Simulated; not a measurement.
**Run report: Al2O3, geometry relaxation**

- system: Al2O3 (10 atoms in the cell)
- method: DFT, PBE, plane waves, PAW, no spin polarisation

The structure derives from a Materials Project entry.

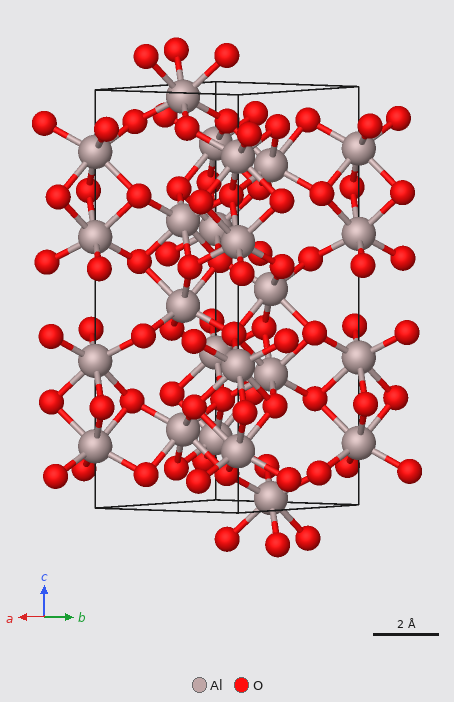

Fig. 1: The starting structure (ball-and-stick view of the cell 3 times as large as that of the calculation, set on its symmetry axes, seen at an oblique angle; bonded neighbours outside the cell are drawn too).

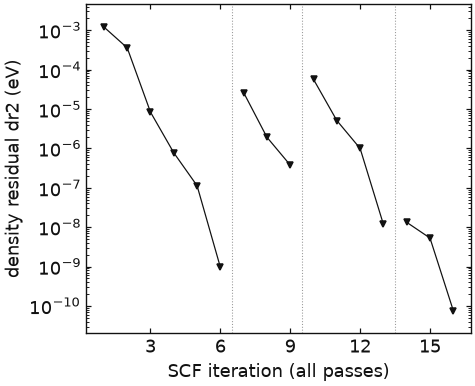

Fig. 2: Convergence of the self-consistent field: density residual dr2 against the SCF iteration. The dotted lines part the SCF passes of the relaxation: geometry steps, rejected trials and re-solves on a re-selected basis. The passes take 6, 3, 4 and 3 iterations.

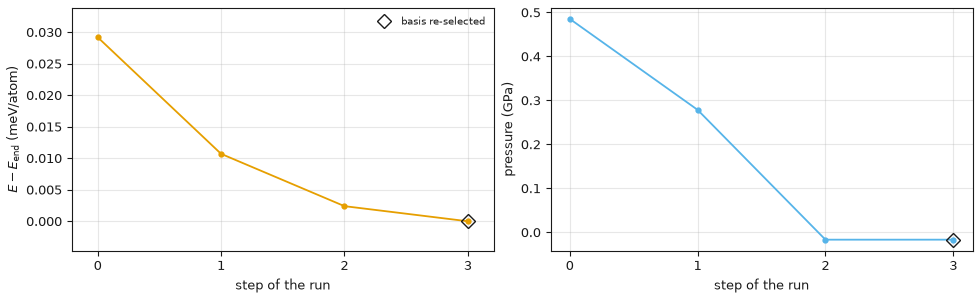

Fig. 3: Progress of the relaxation, step by step (the first geometry is step 0 here and step 1 in the log). The atoms keep their places relative to the cell (all moves are under 0.005 Å). Cell: a = b 4.805 → 4.809 Å (+0.1 %), c 13.116 → 13.124 Å (+0.1 %). Volume +0.2 %. The space group stays R-3c (No. 167). The energy falls by next to nothing (0.0 meV per atom) in 2 geometry steps. The largest force component goes from 0.0091 to 0.0039 eV/Å. The pressure goes from 0.49 to −0.02 GPa. A last SCF at the same geometry on a re-selected plane-wave basis shifts the energy by next to nothing (0.0 meV per atom).

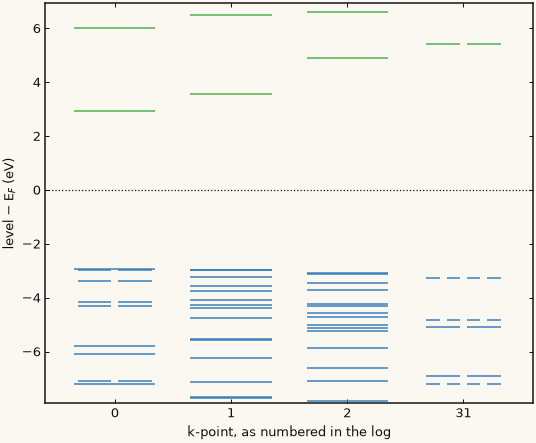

Fig. 4: Kohn–Sham levels near the Fermi level (dotted) at the few k-points that the log prints; levels within 0.02 eV of each other stand side by side. Among these points the highest filled and lowest empty levels are 5.85 eV apart, which is the gap on the mesh.

The input that produced these results follows, with the program's output.

The input:
```yaml
crystal:
  lattice:
    - [2.4025136104, 1.3870918797, 4.3720844159]
    - [-2.4025136104, 1.3870918797, 4.3720844159]
    - [0.0, -2.7741837594, 4.3720844159]
  atoms:
    - { symbol: Al, position: [0.147904, 0.147904, 0.147904] }
    - { symbol: Al, position: [0.352096, 0.352096, 0.352096] }
    - { symbol: Al, position: [0.647904, 0.647904, 0.647904] }
    - { symbol: Al, position: [0.852096, 0.852096, 0.852096] }
    - { symbol: O, position: [0.9438545, 0.5561455, 0.25] }
    - { symbol: O, position: [0.4438545, 0.75, 0.0561455] }
    - { symbol: O, position: [0.5561455, 0.25, 0.9438545] }
    - { symbol: O, position: [0.25, 0.9438545, 0.5561455] }
    - { symbol: O, position: [0.75, 0.0561455, 0.4438545] }
    - { symbol: O, position: [0.0561455, 0.4438545, 0.75] }
basis:
  ecutwfc: "58.8 Ry"
kpoints:
  mp_grid: { grid: [6, 6, 6] }
hamiltonian:
  xc: pbe
scf:
  occupations: { method: gaussian, width: 0.02 }
  mixing: { preconditioner: local_kerker }
output:
  forces: true
  eigenvalues: true
  stress: true
relax:
  adjacent_minimum: "off"
  f_tol: 0.01
  max_steps: 80
  cell: { stress_tol: 0.05 }
```

Command:
```bash
dft run input.yaml --threads 1 --pin off --max-ram 2560MiB --backend cpu --events-out ev --progress --plain --runs-dir out
```

Log:
```
Engine: dft, x86_64-unknown-linux-gnu
Pseudopotentials: kind: paw
Pseudopotential: Al, paw, valence charge 3, recommended cutoff 420 eV (normal), Al.paw
Pseudopotential: O, paw, valence charge 6, recommended cutoff 420 eV (normal), O.paw
Functional definition: PBE
  parameter kappa = 0.804
  parameter beta = 0.06672455060314922
  exchange = pbe_x(kappa = kappa, mu = beta*pi^2/3)
  correlation = pbe_c(beta = beta)
Crystal: 10 atoms, lattice volume = 87.420 Å³
Basis set: ecut = 800.0147556320471 eV, 4449 PW (Γ), exchange–correlation on 96×96×96 points (8 copies of the dense FFT grid, shifted against one another)
Bands: 34, of which v1, the nominal top of the filled ones, is band 24 counted from 1 (23 counted from 0)
Symmetry: 12 space group operations
Space group: R-3c (ITA 167), of the structure as read, at distance tolerance 4.4e-5 Å
k-points: 32 of 216
Non-local potential: Al, projectors of the file, l = 0: 2, l = 1: 2, l = 2: 1
Non-local potential: O, projectors of the file, l = 0: 2, l = 1: 2, l = 2: 1
PAW form: soft (Blöchl's): semilocal exchange-correlation on the pseudo side does not see the compensation charge
PAW one-centre angular grid: Al, 110 points (default); XC on 64 Gauss nodes
PAW one-centre angular grid: O, 110 points (default); XC on 64 Gauss nodes
Initial density: superposition of atomic densities (neutral atoms: chi_scale 0, normalization atom), corrected by the library's trained network
Initial wavefunctions: pseudopotential atomic-orbital guess
Functional: x = pbe(κ = 0.804, μ = 0.2195149727645171), c = pbe(β = 0.06672455060314922)
SCF iter   1: F=—  HF=-5569.645118 eV  |F-HF|=—  |Δ(HF+E_count)|=         —  Δρ=1.74e-3  dr2=1.21e-3  ethr=1.77e-3  ⟨swp⟩=7.7  Hψ=5791  notcnv=0  defer=3
SCF iter   2: F=—  HF=-5569.646516 eV  |F-HF|=—  |Δ(HF+E_count)|=   1.40e-3  Δρ=9.82e-4  dr2=3.58e-4  ethr=2.51e-6  ⟨swp⟩=2.2  Hψ=2293  notcnv=0  defer=122
SCF iter   3: F=—  HF=-5569.647036 eV  |F-HF|=—  |Δ(HF+E_count)|=   5.20e-4  Δρ=1.20e-4  dr2=8.34e-6  ethr=7.47e-7  ⟨swp⟩=2.0  Hψ=1729  notcnv=0  defer=122
SCF iter   4: F=—  HF=-5569.646988 eV  |F-HF|=—  |Δ(HF+E_count)|=   4.77e-5  Δρ=4.69e-5  dr2=7.75e-7  ethr=1.74e-8  ⟨swp⟩=2.1  Hψ=1568  notcnv=0  defer=122
SCF iter   5: F=—  HF=-5569.646988 eV  |F-HF|=—  |Δ(HF+E_count)|=   1.82e-7  Δρ=1.60e-5  dr2=1.13e-7  ethr=1.61e-9  ⟨swp⟩=2.1  Hψ=1723  notcnv=0  defer=122
SCF iter   6: F=-5569.646988 eV  HF=-5569.646988 eV  |F-HF|=9.49e-10  |Δ(HF+E_count)|=   3.37e-8  Δρ=2.00e-6  dr2=9.61e-10  ethr=2.08e-10  ⟨swp⟩=10.3  Hψ=4831  notcnv=0
SCF 1 converged in 6 iterations: F = -5569.646988 eV  dr2 = 9.61e-10
  greatest PAW one-centre occupation: 0.859 electrons in one spin orbital (limit 2), on the O atom at site 9 (counted from 0), in its partial waves of l = 0
relax step   1: F+E_penalty+E_count = -5569.64698839 eV  Δ(F+E_penalty+E_count) = +0.000e0 eV  max|allowed force component| = 9.099e-3 eV/Å  Δτ_max = 0.0000 Å  P = +0.486 GPa  Ω = 87.420 Å³  (6 SCF iters, dr2 threshold 1.00e-7 eV, accepted)
Crystal: 10 atoms, lattice volume = 87.497 Å³
Basis set: ecut = 800.0147556320471 eV, 4473 PW (Γ), exchange–correlation on 96×96×96 points (8 copies of the dense FFT grid, shifted against one another)
Initial density: handed on by an earlier stage of this run
Initial wavefunctions: those handed on with the density
iter 1 solved again at ethr=5.75e-8 eV; its pass at ethr=3.10e-3 eV (dr2=2.76e-5 eV) is discarded
SCF iter   1: F=—  HF=-5569.647178 eV  |F-HF|=—  |Δ(HF+E_count)|=         —  Δρ=1.87e-4  dr2=2.61e-5  ethr=5.75e-8  ⟨swp⟩=2.8  Hψ=4636  notcnv=0
SCF iter   2: F=—  HF=-5569.647173 eV  |F-HF|=—  |Δ(HF+E_count)|=   4.46e-6  Δρ=4.95e-5  dr2=1.92e-6  ethr=5.43e-8  ⟨swp⟩=2.0  Hψ=1641  notcnv=0
SCF iter   3: F=-5569.647173 eV  HF=-5569.647173 eV  |F-HF|=5.12e-8  |Δ(HF+E_count)|=   4.41e-7  Δρ=2.34e-5  dr2=3.77e-7  ethr=1.41e-9  ⟨swp⟩=6.2  Hψ=4634  notcnv=0
SCF 2 converged in 3 iterations: F = -5569.647173 eV  dr2 = 3.77e-7
  greatest PAW one-centre occupation: 0.859 electrons in one spin orbital (limit 2), on the O atom at site 8 (counted from 0), in its partial waves of l = 0
relax step   2: F+E_penalty+E_count = -5569.64717262 eV  Δ(F+E_penalty+E_count) = -1.842e-4 eV  max|allowed force component| = 8.967e-3 eV/Å  Δτ_max = 0.0001 Å  P = +0.279 GPa  Ω = 87.497 Å³  energy of the carried Pulay correction = -1.029e-5 eV  (3 SCF iters, dr2 threshold 6.76e-7 eV, accepted)
Crystal: 10 atoms, lattice volume = 87.609 Å³
iter 1 solved again at ethr=1.24e-7 eV; its pass at ethr=3.10e-3 eV (dr2=5.97e-5 eV) is discarded
SCF iter   1: F=—  HF=-5569.647270 eV  |F-HF|=—  |Δ(HF+E_count)|=         —  Δρ=2.64e-4  dr2=5.65e-5  ethr=1.24e-7  ⟨swp⟩=2.9  Hψ=4526  notcnv=0
SCF iter   2: F=—  HF=-5569.647257 eV  |F-HF|=—  |Δ(HF+E_count)|=   1.27e-5  Δρ=7.84e-5  dr2=5.11e-6  ethr=1.18e-7  ⟨swp⟩=2.1  Hψ=1646  notcnv=0
SCF iter   3: F=—  HF=-5569.647256 eV  |F-HF|=—  |Δ(HF+E_count)|=   8.93e-7  Δρ=3.69e-5  dr2=9.99e-7  ethr=1.07e-8  ⟨swp⟩=2.0  Hψ=1659  notcnv=0
SCF iter   4: F=-5569.647256 eV  HF=-5569.647256 eV  |F-HF|=6.15e-9  |Δ(HF+E_count)|=   5.02e-8  Δρ=4.52e-6  dr2=1.18e-8  ethr=4.49e-10  ⟨swp⟩=6.2  Hψ=4738  notcnv=0
SCF 3 converged in 4 iterations: F = -5569.647256 eV  dr2 = 1.18e-8
  greatest PAW one-centre occupation: 0.858 electrons in one spin orbital (limit 2), on the O atom at site 9 (counted from 0), in its partial waves of l = 0
relax step   3: F+E_penalty+E_count = -5569.64725613 eV  Δ(F+E_penalty+E_count) = -8.351e-5 eV  max|allowed force component| = 3.928e-3 eV/Å  Δτ_max = 0.0003 Å  P = -0.017 GPa  Ω = 87.609 Å³  energy of the carried Pulay correction = -2.505e-5 eV  (4 SCF iters, dr2 threshold 2.15e-7 eV, accepted)
Initial wavefunctions: pseudopotential atomic-orbital guess (no wavefunctions were taken with the density)
iter 1 solved again at ethr=2.16e-8 eV; its pass at ethr=3.10e-3 eV (dr2=1.04e-5 eV) is discarded
SCF iter   1: F=—  HF=-5569.647328 eV  |F-HF|=—  |Δ(HF+E_count)|=         —  Δρ=1.30e-5  dr2=1.33e-8  ethr=2.16e-8  ⟨swp⟩=3.6  Hψ=9172  notcnv=0
SCF iter   2: F=—  HF=-5569.647280 eV  |F-HF|=—  |Δ(HF+E_count)|=   4.78e-5  Δρ=6.76e-6  dr2=5.30e-9  ethr=2.76e-11  ⟨swp⟩=2.0  Hψ=1712  notcnv=0
SCF iter   3: F=-5569.647280 eV  HF=-5569.647280 eV  |F-HF|=5.70e-9  |Δ(HF+E_count)|=   5.00e-7  Δρ=7.13e-7  dr2=7.65e-11  ethr=1.00e-12  ⟨swp⟩=4.7  Hψ=4895  notcnv=0
SCF 4 converged in 3 iterations: F = -5569.647280 eV  dr2 = 7.65e-11
relax step   4: F+E_penalty+E_count = -5569.64728027 eV  Δ(F+E_penalty+E_count) = -2.415e-5 eV  max|allowed force component| = 3.920e-3 eV/Å  Δτ_max = 0.0000 Å  P = -0.017 GPa  Ω = 87.609 Å³  stress off target by 3.81e-2 GPa  SCF on the basis re-selected at this cell (its energy is not comparable with the rows above)  (3 SCF iters)
basis re-selected at this cell: Δ(F+E_penalty+E_count) = -2.415e-5 eV, ΔP = +0.000 GPa vs the last step (what re-selecting the basis moved, of the pressure what is left beyond the Pulay correction that the steps carried, after the strain that the cell walked since its last selection, with what the two solves' SCF thresholds leave and, on support functions, any second-order correction that the steps lacked; it is no measure of the basis error at this ecutwfc). This SCF's stress stands 3.81e-2 GPa from its target on what of the cell is left free (relax.cell.stress_tol is 5.00e-2 GPa) and its largest allowed force component is 3.92e-3 eV/Å (relax.f_tol is 1.00e-2 eV/Å): within both
SCF converged after 3 iterations
Free energy (F): -5569.647280 eV
Harris-Foulkes:  -5569.647280 eV  (|F-HF|=5.70e-9)
Internal energy: -5569.647280 eV  (E = F + TS)
E sigma→0 (E₀):  -5569.647280 eV
Fermi energy:    10.284615 eV
--- Per-component energies (eV) ---
  E_band       = 52.937007
  E_kinetic    = 1177.594739
  E_local      = -2008.502681  (includes V_loc(G=0)·N_el)
  E_nonlocal   = 324.028548
  E_hartree    = 743.853403
  E_xc         = -612.098064
  E_vxc        = -695.139478  (∫ρ·V_xc dr)
  E_paw        = -2821.163619  (= ΣΔE_a)
  E_vpaw       = -232.752230  (= ΣTr[D̂ρ^β])
  E_aug_tail   = 0.001024  (compensation charges beyond the density's cutoff)
  E_ewald      = -2373.360630
  E_smearing   = -0.000000  (= −TS)
  E_closure    = -0.000000  (closes the sum)
  Σ components = -5569.647280   (vs F -5569.647280, Δ=0.00e0)
--- Forces (eV/Å), atoms counted from 1 ---
  atom   1  Al     0.00000000     0.00000000    -0.00392033
  atom   2  Al     0.00000000     0.00000000     0.00392033
  atom   3  Al    -0.00000000    -0.00000000    -0.00392033
  atom   4  Al    -0.00000000    -0.00000000     0.00392033
  atom   5  O     -0.00218929     0.00000000    -0.00000000
  atom   6  O     -0.00109465    -0.00189598     0.00000000
  atom   7  O      0.00109465     0.00189598    -0.00000000
  atom   8  O      0.00109465    -0.00189598     0.00000000
  atom   9  O     -0.00109465     0.00189598    -0.00000000
  atom  10  O      0.00218929     0.00000000     0.00000000
  max |Σ_I F_I| component: 6.07e-18 eV/Å
--- Stress (GPa, compression-positive) ---
       -0.005891       0.000000      -0.000000
        0.000000      -0.005891       0.000000
       -0.000000       0.000000      -0.038105
  P = ⅓ Tr σ = -0.0166 GPa (-0.166 kbar)
--- Band table (eV; the first three rows and the last of 32) ---
  k-point 0: bands = ["-11.6319", "-9.4199", "-9.1579", "-9.1579", "-8.8563", "-8.8563", "0.6271", "1.5881", "1.9866", "1.9866", "3.0743", "3.2031", "3.2031", "4.1850", "4.4734", "5.9882", "5.9882", "6.1262", "6.1262", "6.8990", "6.8990", "7.3282", "7.3282", "7.3593", "13.2099", "16.2809", "17.7499", "18.6434", "18.6434", "18.7952", "19.5259", "19.5259", "19.6192", "20.5189"]
  k-point 1: bands = ["-11.4947", "-9.4891", "-9.2334", "-9.1836", "-8.9206", "-8.8661", "0.7754", "1.3609", "1.8037", "2.5513", "2.5802", "3.1411", "4.0388", "4.7116", "4.7531", "5.5180", "5.8847", "6.0217", "6.1886", "6.5208", "6.7151", "7.0334", "7.2920", "7.3164", "13.8454", "16.7744", "17.3537", "18.3179", "18.3410", "18.6506", "19.6309", "19.7563", "20.0604", "20.0724"]
  k-point 2: bands = ["-11.1053", "-9.9218", "-9.2091", "-9.1818", "-9.0564", "-8.9269", "0.9629", "1.4104", "1.6311", "2.4464", "3.2050", "3.6548", "4.4100", "5.0373", "5.1485", "5.2534", "5.5720", "5.7025", "5.9658", "6.0425", "6.5572", "6.8432", "7.1532", "7.1913", "15.1620", "16.8813", "17.2562", "17.5566", "18.0585", "18.6022", "19.4261", "19.5884", "20.0518", "20.6161"]
  k-point 31: bands = ["-10.6798", "-10.6798", "-9.0247", "-9.0247", "-9.0247", "-9.0247", "1.9030", "1.9030", "3.0673", "3.0673", "3.0673", "3.0673", "3.3627", "3.3627", "5.1869", "5.1869", "5.4418", "5.4418", "5.4418", "5.4418", "7.0074", "7.0074", "7.0074", "7.0074", "15.7158", "15.7158", "18.2296", "18.2296", "19.4501", "19.4501", "19.8414", "19.8414", "19.8414", "19.8414"]
--- Relaxed structure (3 steps of the walk, 3 accepted, 1 SCFs on fresh bases) ---
  F+E_penalty+E_count = -5569.64728027 eV   max|allowed force component| = 3.920e-3 eV/Å   (the final SCF, on the basis selected at the relaxed cell)
  cell:  # Å, volume = 87.6092 Å³
    - [2.4043739879691546, 1.3881659691865254, 4.37476769567034]
    - [-2.4043739879691546, 1.3881659691865254, 4.37476769567034]
    - [6.841797075622632e-35, -2.7763319383730503, 4.37476769567034]
  atoms:
    - { symbol: Al, position: [0.14787027990350438, 0.14787027990350438, 0.1478702799035044] }
    - { symbol: Al, position: [0.3521297200964957, 0.3521297200964957, 0.35212972009649574] }
    - { symbol: Al, position: [0.6478702799035045, 0.6478702799035045, 0.6478702799035047] }
    - { symbol: Al, position: [0.8521297200964955, 0.8521297200964955, 0.8521297200964956] }
    - { symbol: O, position: [0.943846910847286, 0.556153089152714, 0.2500000000000001] }
    - { symbol: O, position: [0.443846910847286, 0.75, 0.056153089152714] }
    - { symbol: O, position: [0.556153089152714, 0.2500000000000001, 0.9438469108472861] }
    - { symbol: O, position: [0.25000000000000017, 0.943846910847286, 0.556153089152714] }
    - { symbol: O, position: [0.75, 0.05615308915271405, 0.44384691084728595] }
    - { symbol: O, position: [0.05615308915271405, 0.443846910847286, 0.7499999999999999] }
```

Trajectory as extended XYZ (Å, eV, eV/Å), 4 frames, from step=1 to step=4:
```
10
Lattice="2.4025 1.3871 4.3721 -2.4025 1.3871 4.3721 0.0000 -2.7742 4.3721" Properties=species:S:1:pos:R:3:forces:R:3 step=1 energy=-5569.64699 pressure_GPa=0.49
Al    0.0000    0.0000    1.9399    0.0000   0.0000  -0.0091
Al    0.0000    0.0000    4.6182    0.0000   0.0000   0.0091
Al    0.0000    0.0000    8.4981    0.0000   0.0000  -0.0091
Al    0.0000    0.0000   11.1763    0.0000   0.0000   0.0091
O     0.9315    1.3871    7.6511   -0.0064   0.0000   0.0000
O    -0.7355    1.5002    5.4651   -0.0032  -0.0055   0.0000
O     0.7355   -1.5002    7.6511    0.0032   0.0055   0.0000
O    -1.6670    0.1131    7.6511    0.0032  -0.0055   0.0000
O     1.6670   -0.1131    5.4651   -0.0032   0.0055   0.0000
O    -0.9315   -1.3871    5.4651    0.0064   0.0000   0.0000
10
Lattice="2.4035 1.3876 4.3725 -2.4035 1.3876 4.3725 0.0000 -2.7753 4.3725" Properties=species:S:1:pos:R:3:forces:R:3 step=2 energy=-5569.64717 pressure_GPa=0.28
Al    0.0000    0.0000    1.9400    0.0000   0.0000  -0.0090
Al    0.0000    0.0000    4.6188    0.0000   0.0000   0.0090
Al    0.0000    0.0000    8.4988    0.0000   0.0000  -0.0090
Al    0.0000    0.0000   11.1775    0.0000   0.0000   0.0090
O     0.9317    1.3876    7.6519   -0.0026   0.0000   0.0000
O    -0.7359    1.5007    5.4656   -0.0013  -0.0022   0.0000
O     0.7359   -1.5007    7.6519    0.0013   0.0022   0.0000
O    -1.6676    0.1131    7.6519    0.0013  -0.0022   0.0000
O     1.6676   -0.1131    5.4656   -0.0013   0.0022   0.0000
O    -0.9317   -1.3876    5.4656    0.0026   0.0000   0.0000
10
Lattice="2.4044 1.3882 4.3748 -2.4044 1.3882 4.3748 0.0000 -2.7763 4.3748" Properties=species:S:1:pos:R:3:forces:R:3 step=3 energy=-5569.64726 pressure_GPa=-0.02
Al    0.0000    0.0000    1.9407    0.0000   0.0000  -0.0039
Al    0.0000    0.0000    4.6215    0.0000   0.0000   0.0039
Al    0.0000    0.0000    8.5028    0.0000   0.0000  -0.0039
Al    0.0000    0.0000   11.1836    0.0000   0.0000   0.0039
O     0.9322    1.3882    7.6558   -0.0022   0.0000   0.0000
O    -0.7361    1.5014    5.4685   -0.0011  -0.0019   0.0000
O     0.7361   -1.5014    7.6558    0.0011   0.0019   0.0000
O    -1.6683    0.1132    7.6558    0.0011  -0.0019   0.0000
O     1.6683   -0.1132    5.4685   -0.0011   0.0019   0.0000
O    -0.9322   -1.3882    5.4685    0.0022   0.0000   0.0000
10
Lattice="2.4044 1.3882 4.3748 -2.4044 1.3882 4.3748 0.0000 -2.7763 4.3748" Properties=species:S:1:pos:R:3:forces:R:3 step=4 energy=-5569.64728 pressure_GPa=-0.02
Al    0.0000    0.0000    1.9407    0.0000   0.0000  -0.0039
Al    0.0000    0.0000    4.6215    0.0000   0.0000   0.0039
Al    0.0000    0.0000    8.5028    0.0000   0.0000  -0.0039
Al    0.0000    0.0000   11.1836    0.0000   0.0000   0.0039
O     0.9322    1.3882    7.6558   -0.0022   0.0000   0.0000
O    -0.7361    1.5014    5.4685   -0.0011  -0.0019   0.0000
O     0.7361   -1.5014    7.6558    0.0011   0.0019   0.0000
O    -1.6683    0.1132    7.6558    0.0011  -0.0019   0.0000
O     1.6683   -0.1132    5.4685   -0.0011   0.0019   0.0000
O    -0.9322   -1.3882    5.4685    0.0022   0.0000   0.0000
```

Results in brief:

- outcome: converged
- space group (tolerance 0.01 Å): R-3c (167)
- electrons treated: 48
- free energy: −5569.6473 eV
- Fermi energy: 10.285 eV
- gap on the k-point mesh: 5.85 eV
- pressure: −0.02 GPa
- final volume: 87.61 Å³
- largest force (length of the vector) at the end: 0.004 eV/Å
- final cell: a = 5.181 Å, b = 5.181 Å, c = 5.181 Å, α = 55.30°, β = 55.30°, γ = 55.30°
- hardware: 1 thread of Intel Xeon @ 2.90GHz (Ice Lake), 192 GiB of memory available, shared host
- wall time: 40 s
- peak memory: 0.59 GiB

Settings noted for this run: basis.ecutwfc set to 58.8 Ry (from 420); scf.mixing.preconditioner set to local_kerker.
